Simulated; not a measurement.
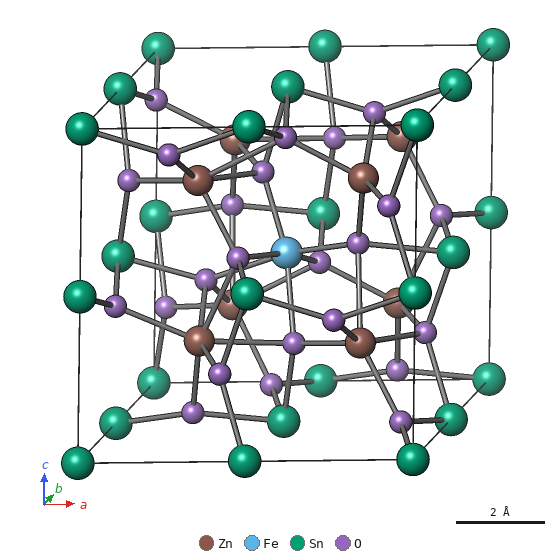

The image is a ball-and-stick drawing of a crystal, viewed slightly off an axis. The lines enclose the supercell; boundary atoms appear with their images. The host is ZnSnO₃, in a cell of 40 sites, and the cell is neutral.

### Which defect is modelled here, and what are its neighbours?

Iron on a tin site (a substitutional impurity). It is bonded to six O in a distorted octahedral arrangement at about 1.9 to 2.1 Å.

All computed values are from the program, DFT PBE, scalar-relativistic, plane waves, PAW. Settings: plane-wave cutoff 420 eV, a 2×2×2 grid in reciprocal space, Gaussian smearing of 0.01 eV, collinear spins.

### Is there a net spin in the supercell?

Yes, a net moment of 4.0 μB per cell in this solution.

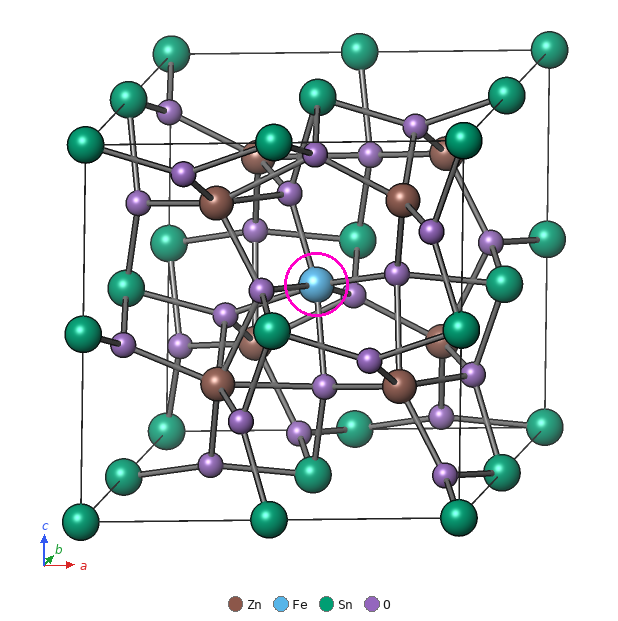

The same cell with a ring at the defect's site.

The atoms were relaxed in the host's cell with DFT PBE, scalar-relativistic, plane waves, PAW.

The PBE relaxation behind this (40 atoms in its input) took 35 s (wall time) on 4 threads of Intel Xeon Platinum 8488C (Sapphire Rapids), with a peak memory of 2.3 GiB. The machine was shared, and the program was a development build.
